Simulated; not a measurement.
**NiSi$_{2}$: 7 runs along one coordinate**

System: NiSi$_{2}$ (3 atoms in the cell).
Method: DFT PBE, scalar-relativistic, plane waves, PAW, no spin polarisation.

The 7 runs differ only in the geometry, by a strain of the cell at fixed fractional positions. Against run 4, the strain is εyy = −0.03 η, εyz = η and εzz = −0.03 η. The structure derives from an entry of the Crystallography Open Database.

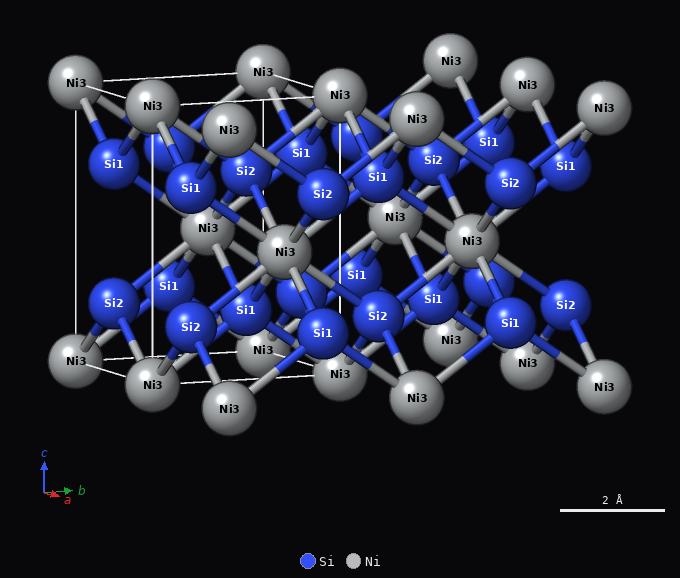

Figure 1. The structure of run 4 (ball-and-stick view of the cell 2 times as large as that of the calculation, set on its symmetry axes, repeated 2 × 2 × 1, seen slightly off an axis; atoms are numbered from 1 in the order of the input).

## Input of run 4
```yaml
crystal:
  lattice:
    - [0.0, 2.7999408029, 2.7999408029]
    - [2.7234129004, 0.0765279025, 2.7234129004]
    - [2.7234129004, 2.7234129004, 0.0765279025]
  atoms:
    - { symbol: Si, position: [0.25, 0.25, 0.25] }
    - { symbol: Si, position: [0.75, 0.75, 0.75] }
    - { symbol: Ni, position: [0.0, 0.0, 0.0] }
basis:
  ecutwfc: 420
kpoints:
  mp_grid: { grid: [16, 16, 16] }
hamiltonian:
  xc: pbe
scf:
  occupations: { method: gaussian, width: 0.15 }
output:
  forces: true
  stress: true
  eigenvalues: true
```

Command:
```bash
dft run input.yaml --threads 1 --pin off --max-ram 2560MiB --backend cpu --events-out ev --progress --plain --runs-dir out
```

Lattice vectors (Å) and fractional positions of run 4:
```
   0.000000    2.799941    2.799941
   2.723413    0.076528    2.723413
   2.723413    2.723413    0.076528
Si  0.250000  0.250000  0.250000
Si  0.750000  0.750000  0.750000
Ni  0.000000  0.000000  0.000000
```

Run 3 differs from it as follows:
```diff
-    - [0.0, 2.7999408029, 2.7999408029]
-    - [2.7234129004, 0.0765279025, 2.7234129004]
-    - [2.7234129004, 2.7234129004, 0.0765279025]
+    - [0.0, 2.7744768923, 2.7744768923]
+    - [2.7234129004, 0.0510639919, 2.7234129004]
+    - [2.7234129004, 2.7234129004, 0.0510639919]
```

## Results, with one run withheld

| run | strain parameter η (%) | free energy per atom, from the lowest run given (meV) | pressure (GPa) |
| --- | --- | --- | --- |
| 1 | −6.5652 | 24.34 | 0.91 |
| 2 | −1.8765 | 0.00 | −0.03 |
| 3 | −0.9357 | ? | ? |
| 4 | 0.0000 | 12.96 | 0.49 |
| 5 | 1.8765 | 38.90 | 1.45 |
| 6 | 2.8172 | 56.70 | 2.12 |
| 7 | 3.7530 | 77.55 | 2.90 |

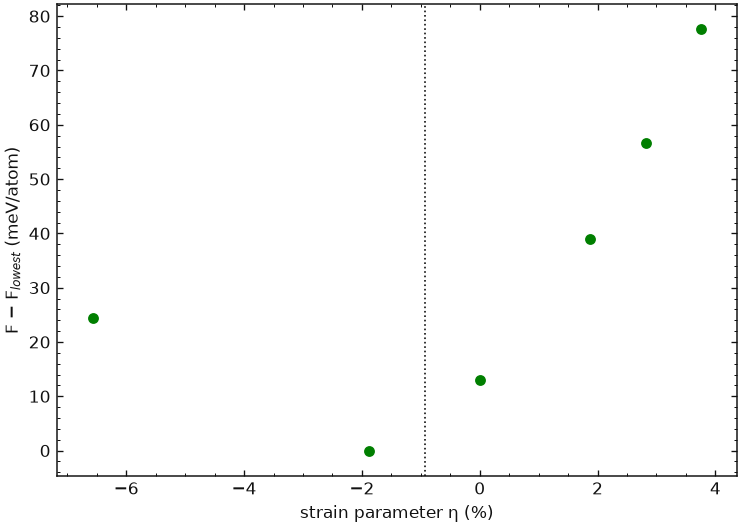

Figure 2. Free energy per atom of the runs given; the dotted line marks run 3.

Estimate the energy of run 3 from the others.

A cubic polynomial in the coordinate, fitted to the 6 runs given, misses them by at most 0.03 meV per atom. With x = η − 0.0008, it reads F = 13.003 + 10.377 x + 1.8286 x² − 0.0022513 x³ (meV per atom). At run 3 it gives 4.89 meV per atom, and the run itself gives 4.87. The fit has its minimum at η = −2.8219 %.

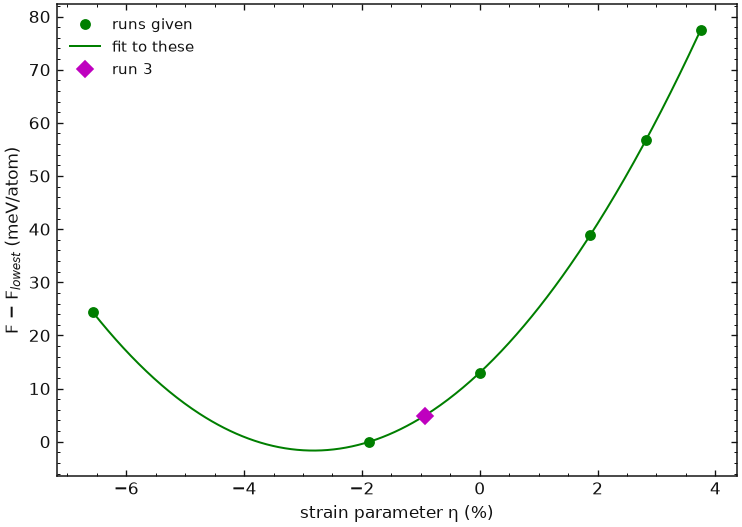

Figure 3. The fit and the withheld run.

## Output, shortened to warnings, some set-up lines, iterations and results (run 3)
```
Basis set: ecut = 420 eV, 789 PW (Γ), exchange–correlation on 54×54×54 points (8 copies of the dense FFT grid, shifted against one another)
Symmetry: 8 space group operations
k-points: 621 of 4096
Initial density: superposition of atomic densities (neutral atoms: chi_scale 0, normalization atom), corrected by the library's trained network
[...]
SCF iter   1: F=—  HF=-7112.391523 eV  |F-HF|=—  |Δ(HF+E_count)|=         —  Δρ=1.05e-2  dr2=3.14e-2  ethr=1.77e-3  ⟨swp⟩=5.0  Hψ=53636  notcnv=0
SCF iter   2: F=—  HF=-7112.389074 eV  |F-HF|=—  |Δ(HF+E_count)|=   2.45e-3  Δρ=3.22e-3  dr2=3.85e-3  ethr=1.21e-4  ⟨swp⟩=1.0  Hψ=15527  notcnv=0
SCF iter   3: F=—  HF=-7112.388684 eV  |F-HF|=—  |Δ(HF+E_count)|=   3.90e-4  Δρ=8.43e-4  dr2=3.45e-4  ethr=1.48e-5  ⟨swp⟩=1.0  Hψ=10539  notcnv=0
SCF iter   4: F=—  HF=-7112.388686 eV  |F-HF|=—  |Δ(HF+E_count)|=   2.13e-6  Δρ=2.55e-4  dr2=2.38e-5  ethr=1.33e-6  ⟨swp⟩=2.6  Hψ=16614  notcnv=0
SCF iter   5: F=—  HF=-7112.388704 eV  |F-HF|=—  |Δ(HF+E_count)|=   1.75e-5  Δρ=7.47e-5  dr2=3.56e-6  ethr=9.15e-8  ⟨swp⟩=2.2  Hψ=13969  notcnv=0
SCF iter   6: F=—  HF=-7112.388706 eV  |F-HF|=—  |Δ(HF+E_count)|=   2.10e-6  Δρ=2.19e-5  dr2=3.14e-7  ethr=1.37e-8  ⟨swp⟩=2.2  Hψ=15181  notcnv=0
SCF iter   7: F=-7112.388706 eV  HF=-7112.388706 eV  |F-HF|=4.09e-8  |Δ(HF+E_count)|=   1.28e-7  Δρ=1.20e-5  dr2=6.32e-8  ethr=3.85e-10  ⟨swp⟩=5.2  Hψ=46437  notcnv=0
SCF 1 converged in 7 iterations: F = -7112.388706 eV  dr2 = 6.32e-8
SCF converged after 7 iterations
Free energy (F): -7112.388706 eV
Harris-Foulkes:  -7112.388706 eV  (|F-HF|=4.09e-8)
Internal energy: -7112.378432 eV  (E = F + TS)
E sigma→0 (E₀):  -7112.383569 eV
Entropy (-TS):   -0.010274 eV (-3.425 meV/atom)
Fermi energy:    12.865798 eV
--- Per-component energies (eV) ---
  E_band       = -351.494667
  E_kinetic    = 369.225731
  E_local      = -4936.146831  (includes V_loc(G=0)·N_el)
  E_nonlocal   = 679.703474
  E_hartree    = 2133.763560
  E_xc         = -198.805403
  E_vxc        = -207.857232  (∫ρ·V_xc dr)
  E_paw        = -2651.476893  (= ΣΔE_a)
  E_vpaw       = -523.925420  (= ΣTr[D̂ρ^β])
  E_aug_tail   = 0.000539  (compensation charges beyond the density's cutoff)
  E_ewald      = -2508.642608
  E_smearing   = -0.010274  (= −TS)
  E_closure    = 0.000000  (closes the sum)
  Σ components = -7112.388706   (vs F -7112.388706, Δ=0.00e0)
--- Forces (eV/Å), atoms counted from 1 ---
  atom   1  Si    -0.26400856     0.00000000     0.00000000
  atom   2  Si     0.26400856    -0.00000000    -0.00000000
  atom   3  Ni     0.00000000     0.00000000     0.00000000
  max |Σ_I F_I| component: 6.94e-18 eV/Å
--- Stress (GPa, compression-positive) ---
       -0.015150       0.000000      -0.000000
        0.000000       0.269726      -4.110323
       -0.000000      -4.110323       0.269726
  P = ⅓ Tr σ = 0.1748 GPa (1.748 kbar)
```

Notes: The run has no spin polarisation, so a magnetic state may lie lower.

Time and hardware: 7 timed runs behind this (PBE single point; inputs of 3 atoms) took 14 to 16 s of wall time each (median 15 s), on one thread of Intel Xeon Platinum 8488C (Sapphire Rapids). The hosts were shared with other jobs. The program was a development build.
